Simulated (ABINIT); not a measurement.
System: TiPt₃ (space group Pm-3m).

Method: plane-wave DFT, no spin polarisation; energies at scaled volumes of the given cell, shape and fractions fixed, counted from the fit's minimum, third-order Birch-Murnaghan fit (ABINIT 10.8.3). All runs: no spin polarisation.

occupations Fermi–Dirac; smearing width 0.05 eV.

Settings that differ: r2SCAN: wave cutoff 517 eV, k mesh 5×5×5, potentials JTH-PAW-PBE-v2.0; LDA: wave cutoff 435 eV, k mesh 7×7×7, potentials JTH-PAW-LDA-v2.0.

Describe the result: the pressure against volume, with one curve for each functional. The cases: r2SCAN; LDA.

The fitted equilibrium volumes, smallest first, are LDA 14.551, r2SCAN 15.197 Å³/atom. The fitted bulk moduli, smallest first, are r2SCAN 253.0, LDA 285.5 GPa. For r2SCAN, the pressure falls from 26.96 GPa at volume 13.91 Å³/atom to −8.55 GPa at 15.68 Å³/atom, and changes sign near 15.13 Å³/atom. For LDA, the pressure falls from 14.38 GPa at volume 13.91 Å³/atom to −17.66 GPa at 15.68 Å³/atom, and changes sign near 14.55 Å³/atom.

r2SCAN:
```json
{"volume (Å³/atom)": "13.91", "pressure (GPa)": "26.96"}
{"volume (Å³/atom)": "14.20", "pressure (GPa)": "19.29"}
{"volume (Å³/atom)": "14.50", "pressure (GPa)": "12.39"}
{"volume (Å³/atom)": "14.80", "pressure (GPa)": "6.23"}
{"volume (Å³/atom)": "15.09", "pressure (GPa)": "0.72"}
{"volume (Å³/atom)": "15.39", "pressure (GPa)": "-4.19"}
{"volume (Å³/atom)": "15.68", "pressure (GPa)": "-8.55"}
```

LDA:
```json
{"volume (Å³/atom)": "13.91", "pressure (GPa)": "14.38"}
{"volume (Å³/atom)": "14.20", "pressure (GPa)": "7.23"}
{"volume (Å³/atom)": "14.50", "pressure (GPa)": "0.92"}
{"volume (Å³/atom)": "14.80", "pressure (GPa)": "-4.66"}
{"volume (Å³/atom)": "15.09", "pressure (GPa)": "-9.56"}
{"volume (Å³/atom)": "15.39", "pressure (GPa)": "-13.90"}
{"volume (Å³/atom)": "15.68", "pressure (GPa)": "-17.66"}
```

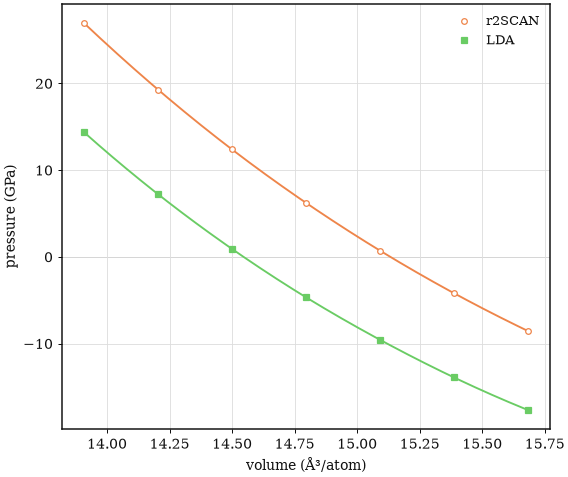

Keep in mind: pressures at fixed basis lie under the slope of the energies; spin-orbit coupling left out, heavy elements.

Wall-clock times with 4 atoms in the input: LDA equation of state, 5.4 min; r2SCAN equation of state, 15 min. They ran on one thread of Arm Neoverse V1. Launch command: `abinit run.abi > log 2>&1`. The times give a sense of scale, and aren't a controlled comparison. The hosts were shared with other jobs.
